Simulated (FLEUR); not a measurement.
**A series of single points on CdS**

System: CdS (P6₃mc, 4 atoms in the cell).
Method: Kohn-Sham DFT of a periodic cell, revPBE, all-electron, no spin polarisation (FLEUR MaX-R8.1 (patched build s14)).

The 5 runs differ only in the geometry, by an even scaling of the cell at fixed fractional positions. The structure derives from an entry of the Crystallography Open Database.

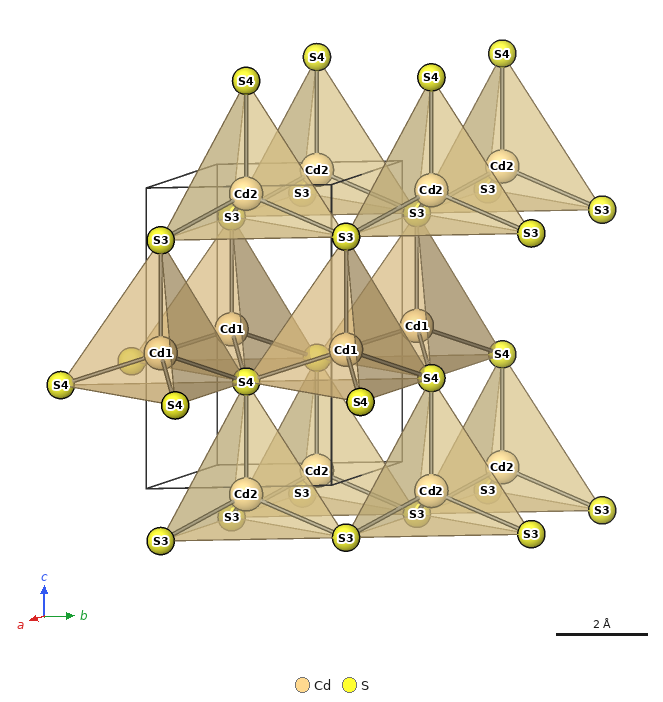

Figure 1. The structure of run 3 (polyhedral view of the cell of the calculation, repeated 2 × 2 × 1, seen slightly off an axis; polyhedra are completed across the faces of the cell; atoms are numbered from 1 in the order of the input).

## Input of run 3
```
<?xml version="1.0" encoding="UTF-8" standalone="no"?>
<fleurInput fleurInputVersion="0.39">
   <comment>
      CdS                                                                                                 
   </comment>
   <calculationSetup>
      <cutoffs Kmax="4.35" Gmax="13.5" GmaxXC="13.5" numbands="0"/>
      <scfLoop itmax="60" minDistance="0.00001" maxIterBroyd="15" imix="Anderson" alpha="0.05" precondParam="0.0" spinf="2.0"/>
      <coreElectrons ctail="T" frcor="F" kcrel="0" coretail_lmax="0"/>
      <xcFunctional name="rpbe" relativisticCorrections="F"/>
      <magnetism jspins="1"/>
      <soc l_soc="F" theta="0.0" phi="0.0" spav="F"/>
      <expertModes spex="0" secvar="F"/>
      <geometryOptimization l_f="F" forcealpha="1.0" forcemix="BFGS" epsdisp="0.00001" epsforce="0.00001"/>
      <ldaU l_linMix="F" mixParam="0.05" spinf="1.0"/>
   </calculationSetup>
   <cell>
      <bzIntegration valenceElectrons="52.0" mode="hist" fermiSmearingEnergy="0.00183747">
         <kPointListSelection listName="default-1"/>
         <!-- k-points included here -->
         <xi:include xmlns:xi="http://www.w3.org/2001/XInclude" href="kpts.xml"> </xi:include>
      </bzIntegration>
      <!-- symmetry operations included here -->
      <xi:include xmlns:xi="http://www.w3.org/2001/XInclude" href="sym.xml"> </xi:include>
      <bulkLattice scale="1.0000000000">
         <bravaisMatrix>
            <row-1>    7.8423634170900005     0.0000000000000000     0.0000000000000000</row-1>
            <row-2>   -3.9211817085450003     6.7916859448994336     0.0000000000000000</row-2>
            <row-3>    0.0000000000000000     0.0000000000000000    12.7310849014301990</row-3>
         </bravaisMatrix>
      </bulkLattice>
   </cell>
   <atomSpecies>
      <species name="Cadmium (Cd)" element="Cd" atomicNumber="48">
         <mtSphere radius="2.45" gridPoints="837" logIncrement="0.015"/>
         <atomicCutoffs lmax="10" lnonsphr="8"/>
         <electronConfig flipSpins="F">
            <coreConfig>(1s1/2) (2s1/2) (2p1/2) (2p3/2) (3s1/2) (3p1/2) (3p3/2) (3d3/2) (3d5/2)</coreConfig>
            <valenceConfig>(4s1/2) (4p1/2) (4p3/2) (5s1/2) (4d3/2) (4d5/2)</valenceConfig>
         </electronConfig>
         <energyParameters s="5" p="5" d="4" f="4"/>
         <lo type="SCLO" l="0" n="4" eDeriv="0"/>
         <lo type="SCLO" l="1" n="4" eDeriv="0"/>
         <lo type="SCLO" l="1" n="4" eDeriv="1"/>
         <lo type="SCLO" l="2" n="4" eDeriv="2"/>
         <lo type="SCLO" l="3" n="4" eDeriv="2"/>
      </species>
      <species name="Sulfur (S)" element="S" atomicNumber="16">
         <mtSphere radius="1.84" gridPoints="629" logIncrement="0.018"/>
         <atomicCutoffs lmax="8" lnonsphr="6"/>
         <electronConfig flipSpins="F">
            <coreConfig>(1s1/2) (2s1/2) (2p1/2) (2p3/2)</coreConfig>
            <valenceConfig>(3s1/2) (3p1/2) (3p3/2)</valenceConfig>
            <stateOccupation state="(3p1/2)" spinUp="0.666667" spinDown="0.666667"/>
            <stateOccupation state="(3p3/2)" spinUp="1.333333" spinDown="1.333333"/>
         </electronConfig>
         <energyParameters s="3" p="3" d="3" f="4"/>
         <lo type="SCLO" l="0" n="3" eDeriv="2"/>
         <lo type="SCLO" l="1" n="3" eDeriv="2"/>
         <lo type="SCLO" l="2" n="3" eDeriv="2"/>
         <lo type="SCLO" l="3" n="4" eDeriv="2"/>
      </species>
   </atomSpecies>
   <atomGroups>
      <atomGroup species="Cadmium (Cd)">
         <relPos label="                   1">-1.000/3.000 1.000/3.000 1.000/2.000</relPos>
         <relPos label="                   2">1.000/3.000 -1.000/3.000 .0000000000</relPos>
         <force calculate="T" relaxXYZ="TTT"/>
      </atomGroup>
      <atomGroup species="Sulfur (S)">
         <relPos label="                   3">-1.000/3.000 1.000/3.000 -1.000/8.000</relPos>
         <relPos label="                   4">1.000/3.000 -1.000/3.000 3.000/8.000</relPos>
         <force calculate="T" relaxXYZ="TTT"/>
      </atomGroup>
   </atomGroups>
   <output dos="F" band="F" slice="F">
      <checks vchk="F" cdinf="F"/>
      <bandDOS minEnergy="-.5*Htr" maxEnergy="0.5*Htr" sigma="0.015" storeEVData="T"/>
      <vacuumDOS vacdos="F" integ="F" star="F" nstars="0" locx1="0.0" locy1="0.0" locx2="0.0" locy2="0.0" nstm="0" tworkf="0.0"/>
      <unfoldingBand unfoldBand="F" supercellX="1" supercellY="1" supercellZ="1"/>
      <plotting iplot="0" polar="F">
         <plot TwoD="T" vec1="  1.0  0.0  0.0" vec2="  0.0  1.0  0.0" vec3="  0.0  0.0  1.0" zero="  0.0  0.0  0.0" file="plot"/>
      </plotting>
      <chargeDensitySlicing numkpt="0" minEigenval="0.0" maxEigenval="0.0" nnne="0" pallst="F"/>
      <specialOutput eonly="F"/>
      <magneticCircularDichroism mcd="F" energyLo="-10.0" energyUp="0.0"/>
   </output>
  <!-- We include the file relax.xml here to enable relaxations (see documentation) -->
  <xi:include xmlns:xi="http://www.w3.org/2001/XInclude" href="relax.xml"> <xi:fallback/> </xi:include>
</fleurInput>
```

Command:
```bash
inpgen -f crystal.txt -profile fastHighL; fleur
```

Run 2 has the same physical settings and fractional positions; its lattice vectors (Å) are:
```
   4.093912    0.000000    0.000000
  -2.046956    3.545432    0.000000
   0.000000    0.000000    6.645948
```

## Results, with one run withheld

| run | volume per atom (Å³) | free energy per atom, from the lowest run given (meV) | gap on the mesh (eV) |
| --- | --- | --- | --- |
| 1 | 23.614 | 74.14 | 1.48 |
| 2 | 24.116 | ? | ? |
| 3 | 25.121 | 18.60 | 1.34 |
| 4 | 26.126 | 2.77 | 1.24 |
| 5 | 26.628 | 0.00 | 1.20 |

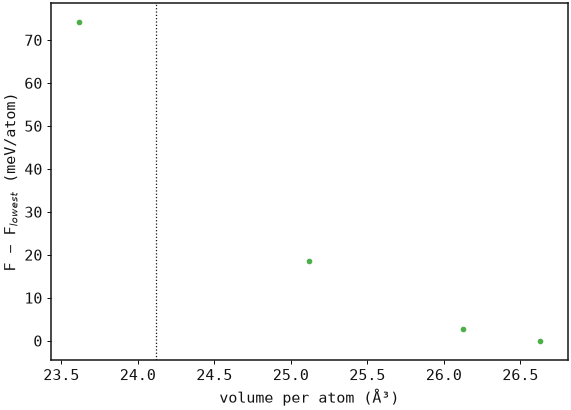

Figure 2. Free energy per atom of the runs given; the dotted line marks run 2.

Estimate the energy of run 2 from the others.

A quadratic polynomial in V^(−2/3) (the Birch–Murnaghan form), fitted to the 4 runs given, misses them by at most 0.04 meV per atom. With x = V^(−2/3) − 0.11595 Å⁻², it reads F = 14.119 + 6603.5 x + 7.6173e+05 x² (meV per atom). At run 2 it gives 50.85 meV per atom, and the run itself gives 50.77. The fit has no minimum inside this range. The gap on the mesh goes, without turning, from 1.48 eV in run 1 to 1.20 eV in run 5; run 2 has 1.43 eV. These are gaps of this functional on this mesh, which can miss the band edges; they aren't the measured gap.

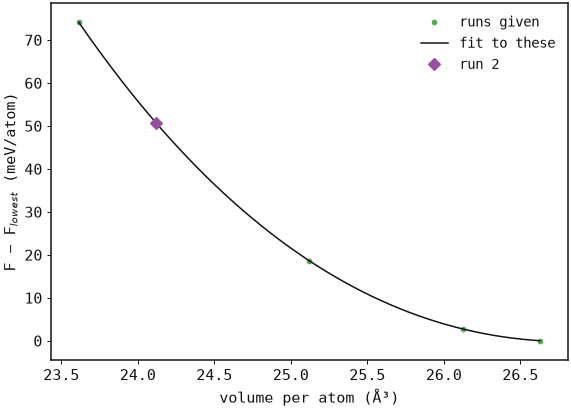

Figure 3. The fit and the withheld run.

## Output (run 2)
```
Welcome to FLEUR        (www.flapw.de)
      MaX-Release 8.1          (www.max-centre.eu)

 ========== k-point set info ==========
 Selected k-point list: default-1
 k-point list type: mesh
 7 x 7 x 4
 Number of k points: 24

 ------------Calculation Setup---------------------------
 Number of OMP-threads    :            1
 Number of basis functions:         1063
 Approximate size of matrices (H+S) per k-point:         0.034 GB
 --------------------------------------------------------

 Iteration:     1   Distance:       8.21823695 me/bohr^3

 Iteration:     2   Distance:       7.35849793 me/bohr^3

 Iteration:     3   Distance:       3.74271713 me/bohr^3

 Iteration:     4   Distance:       1.80284729 me/bohr^3

 Iteration:     5   Distance:       1.21001392 me/bohr^3

 Iteration:     6   Distance:       0.28754875 me/bohr^3

 Iteration:     7   Distance:       0.25049823 me/bohr^3

 Iteration:     8   Distance:       0.03259398 me/bohr^3

 Iteration:     9   Distance:       0.02091284 me/bohr^3

 Iteration:    10   Distance:       0.00392255 me/bohr^3

 Iteration:    11   Distance:       0.00099718 me/bohr^3

 Iteration:    12   Distance:       0.00079204 me/bohr^3

 Iteration:    13   Distance:       0.00022410 me/bohr^3

 Iteration:    14   Distance:       0.00011208 me/bohr^3

 Iteration:    15   Distance:       0.00003809 me/bohr^3

 Iteration:    16   Distance:       0.00003543 me/bohr^3

 Iteration:    17   Distance:       0.00001858 me/bohr^3

 Iteration:    18   Distance:       0.00000666 me/bohr^3

 ********************************************************************
 Run finished successfully
 Stop message:
   all done
 ********************************************************************
```

Cost: 5 timed runs behind this (revPBE equation of state; inputs of 4 atoms) took 5.2 to 8.1 min of wall time each (median 6.8 min), on one thread of Intel Xeon Platinum 8375C (Ice Lake). The hosts were shared with other jobs, which can slow a run.
